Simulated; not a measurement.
**Run report: MnSb, single-point calculation (part 2 of 2)**

MnSb (P6₃/mmc, 4 atoms in the cell); DFT, PBEsol, PAW with the program's default frozen-core files, scalar-relativistic, spin-polarised; cutoff 420 eV, 9×9×6 k-mesh, Fermi–Dirac smearing of 0.1 eV, collinear spins. The structure derives from an entry of the Crystallography Open Database. It belongs to a series of runs on one base structure; here: field of 200 T on the spins, PAW files.

Geometry of the input (Å; fractional positions):
```
4.1500  0.0000  0.0000
-2.0750  3.5940  0.0000
0.0000  0.0000  5.7800
Mn 0.0000  0.0000  0.0000
Mn 0.0000  0.0000  0.5000
Sb 0.3333  0.6667  0.2500
Sb 0.6667  0.3333  0.7500
```

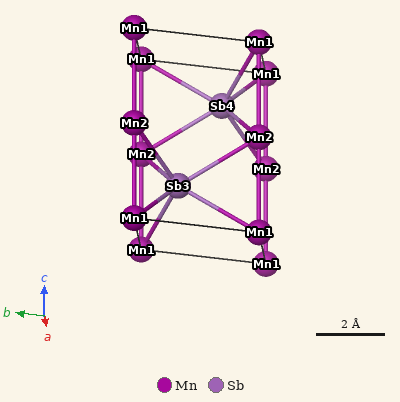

**Figure 1.** The input geometry (ball-and-stick view of the cell of the calculation, seen at an oblique angle; atoms are numbered from 1 in the order of the input).

### File rho_z.tsv
```
# z_ang	rho[e/angstrom^3]	rho_spin[e/angstrom^3]
# format = dft-planar-average/11
# lattice	4.150000000	0.000000000	0.000000000
# lattice	-2.075000000	3.594005426	0.000000000
# lattice	0.000000000	0.000000000	5.780000000
# sites	4
# site	25	0.000000000	0.000000000	0.000000000
# site	25	0.000000000	0.000000000	2.890000000
# site	51	-0.000000000	2.396003617	1.445000000
# site	51	2.075000000	1.198001809	4.335000000
0.000000	1.221018e0	2.840236e-1
0.144500	1.106152e0	2.535725e-1
0.289000	8.370983e-1	1.828420e-1
0.433500	5.649513e-1	1.108429e-1
0.578000	3.913661e-1	5.976808e-2
0.722500	3.341325e-1	2.946066e-2
0.867000	3.781763e-1	1.214982e-2
1.011500	5.186219e-1	1.939876e-3
1.156000	7.379831e-1	-4.203031e-3
1.300500	9.560412e-1	-7.595317e-3
1.445000	1.049532e0	-8.696135e-3
1.589500	9.560412e-1	-7.595317e-3
1.734000	7.379831e-1	-4.203031e-3
1.878500	5.186219e-1	1.939876e-3
2.023000	3.781763e-1	1.214982e-2
2.167500	3.341325e-1	2.946066e-2
2.312000	3.913661e-1	5.976808e-2
2.456500	5.649513e-1	1.108429e-1
2.601000	8.370983e-1	1.828420e-1
2.745500	1.106152e0	2.535725e-1
2.890000	1.221018e0	2.840236e-1
3.034500	1.106152e0	2.535725e-1
3.179000	8.370983e-1	1.828420e-1
3.323500	5.649513e-1	1.108429e-1
3.468000	3.913661e-1	5.976808e-2
3.612500	3.341325e-1	2.946066e-2
3.757000	3.781763e-1	1.214982e-2
3.901500	5.186219e-1	1.939876e-3
4.046000	7.379831e-1	-4.203031e-3
4.190500	9.560412e-1	-7.595317e-3
4.335000	1.049532e0	-8.696135e-3
4.479500	9.560412e-1	-7.595317e-3
4.624000	7.379831e-1	-4.203031e-3
4.768500	5.186219e-1	1.939876e-3
4.913000	3.781763e-1	1.214982e-2
5.057500	3.341325e-1	2.946066e-2
5.202000	3.913661e-1	5.976808e-2
5.346500	5.649513e-1	1.108429e-1
5.491000	8.370983e-1	1.828420e-1
5.635500	1.106152e0	2.535725e-1
```

### File v_z.tsv
```
# z_ang	v_es[eV]	v_tot_up[eV]	v_tot_dn[eV]
# format = dft-planar-average/11
# xc	pbesol
# density_cutoff_ev	1680
# datasets	Mn=:simpson_from_first_knot:soft:shift=-858434	Sb=:simpson_from_first_knot:soft:shift=-1269804
# lattice	4.150000000	0.000000000	0.000000000
# lattice	-2.075000000	3.594005426	0.000000000
# lattice	0.000000000	0.000000000	5.780000000
# sites	4
# site	25	0.000000000	0.000000000	0.000000000
# site	25	0.000000000	0.000000000	2.890000000
# site	51	-0.000000000	2.396003617	1.445000000
# site	51	2.075000000	1.198001809	4.335000000
0.000000	5.432830e0	-5.732357e0	-5.081908e0
0.144500	5.569944e0	-5.536658e0	-4.884305e0
0.289000	5.944407e0	-5.009142e0	-4.356145e0
0.433500	6.408303e0	-4.359380e0	-3.729573e0
0.578000	6.823371e0	-3.777272e0	-3.225908e0
0.722500	7.123996e0	-3.378645e0	-2.981491e0
0.867000	7.214215e0	-3.313678e0	-3.123363e0
1.011500	7.071642e0	-3.603115e0	-3.620864e0
1.156000	6.883375e0	-3.977149e0	-4.152890e0
1.300500	6.766424e0	-4.226142e0	-4.485030e0
1.445000	6.725742e0	-4.312352e0	-4.595320e0
1.589500	6.766424e0	-4.226142e0	-4.485030e0
1.734000	6.883375e0	-3.977149e0	-4.152890e0
1.878500	7.071642e0	-3.603115e0	-3.620864e0
2.023000	7.214215e0	-3.313678e0	-3.123363e0
2.167500	7.123996e0	-3.378645e0	-2.981491e0
2.312000	6.823371e0	-3.777272e0	-3.225908e0
2.456500	6.408303e0	-4.359380e0	-3.729573e0
2.601000	5.944407e0	-5.009142e0	-4.356145e0
2.745500	5.569944e0	-5.536658e0	-4.884305e0
2.890000	5.432830e0	-5.732357e0	-5.081908e0
3.034500	5.569944e0	-5.536658e0	-4.884305e0
3.179000	5.944407e0	-5.009142e0	-4.356145e0
3.323500	6.408303e0	-4.359380e0	-3.729573e0
3.468000	6.823371e0	-3.777272e0	-3.225908e0
3.612500	7.123996e0	-3.378645e0	-2.981491e0
3.757000	7.214215e0	-3.313678e0	-3.123363e0
3.901500	7.071642e0	-3.603115e0	-3.620864e0
4.046000	6.883375e0	-3.977149e0	-4.152890e0
4.190500	6.766424e0	-4.226142e0	-4.485030e0
4.335000	6.725742e0	-4.312352e0	-4.595320e0
4.479500	6.766424e0	-4.226142e0	-4.485030e0
4.624000	6.883375e0	-3.977149e0	-4.152890e0
4.768500	7.071642e0	-3.603115e0	-3.620864e0
4.913000	7.214215e0	-3.313678e0	-3.123363e0
5.057500	7.123996e0	-3.378645e0	-2.981491e0
5.202000	6.823371e0	-3.777272e0	-3.225908e0
5.346500	6.408303e0	-4.359380e0	-3.729573e0
5.491000	5.944407e0	-5.009142e0	-4.356145e0
5.635500	5.569944e0	-5.536658e0	-4.884305e0
```

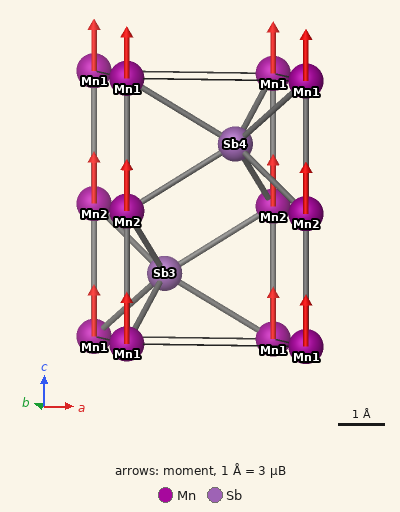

**Figure 2.** Magnetic moments of the sites as red arrows (ball-and-stick view of the cell of the calculation, seen at an oblique angle; atoms are numbered from 1 in the order of the input); small moments hardly show. The run is collinear, so the axis drawn is arbitrary. Site moments: Mn1, Mn2 (3.42 μB); Sb3, Sb4 (−0.12 μB). They are counted near the atoms and needn't add up to the moment of the cell.

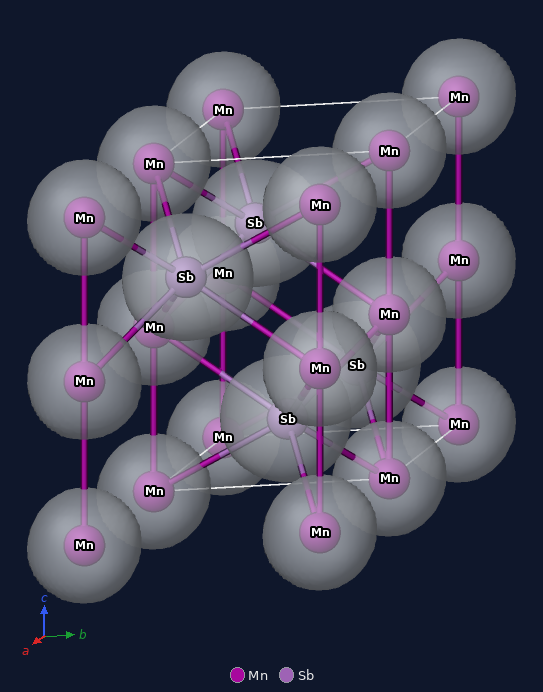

**Figure 3.** Isosurface of the valence electron density at 0.4 e/Å³ (grey), seen slightly off an axis. Sticks mark near contacts. The outline is the cell set on symmetry axes. At this value the density breaks into separate islands; it holds about 80 % of the electrons treated as valence (semicore included). It is pinched off along the Mn–Sb (2.80 Å) and Mn–Mn (2.89 Å) contacts. On the grid the lowest density along these lines, outside the cores, is 0.28 e/Å³ (Mn–Sb, 2.80 Å) and 0.21 e/Å³ (Mn–Mn, 2.89 Å). In a PAW calculation such maps are meaningful between the atoms, not at the nuclei.

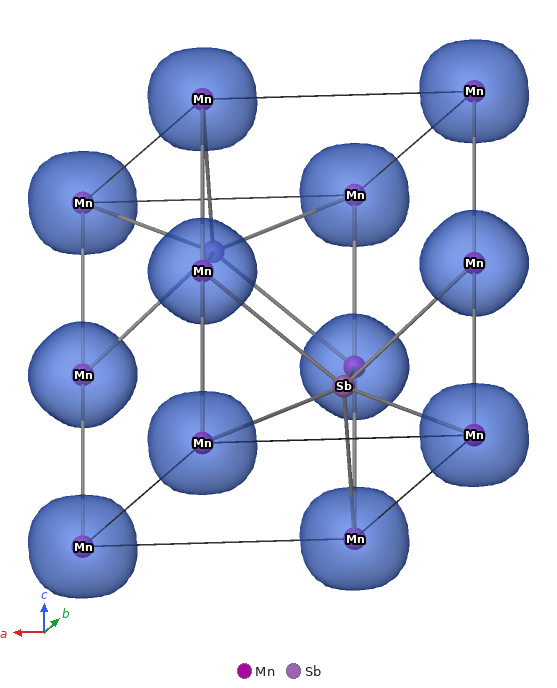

**Figure 4.** Isosurfaces of the spin density at +0.3 (blue) and −0.3 e/Å³ (red), seen at an oblique angle. Sticks mark near contacts. The outline is the cell set on symmetry axes. The cell of the calculation (4 atoms) carries 6.7 μB net. Only one sign reaches the isovalue.

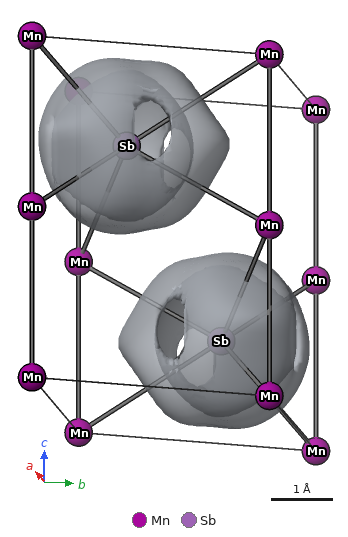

**Figure 5.** Isosurface of the ELF at 0.45 (grey), seen at an oblique angle. Only the valence region is drawn (cores and ρ < 0.01 e/Å³ removed). Sticks mark near contacts. The outline is the cell set on symmetry axes. Values along some short contacts: Mn–Sb (2.80 Å): the ELF is about 0.55 at the midpoint; no shared electron pair. Mn–Mn (2.89 Å): the ELF is about 0.30 at the midpoint (no shared electron pair).

### Summary

- outcome: converged
- space group (tolerance 0.01 Å): P6₃/mmc (194)
- electrons treated: 60
- free energy: −20553.4517 eV
- Fermi energy: 11.909 eV
- net moment of the cell: 6.69 μB
- integrated absolute moment: 7.52 μB
- pressure: −7.09 GPa
- largest force (length of the vector): under 0.001 eV/Å
- hardware: 2 threads of Intel Xeon (Sapphire Rapids), 16 GiB of memory available, shared host
- wall time: 8.4 s (CPU time 16 s)
- peak memory: 0.59 GiB

The cell is under a tension of 7.1 GPa at this level, so it is not at its volume of zero pressure.
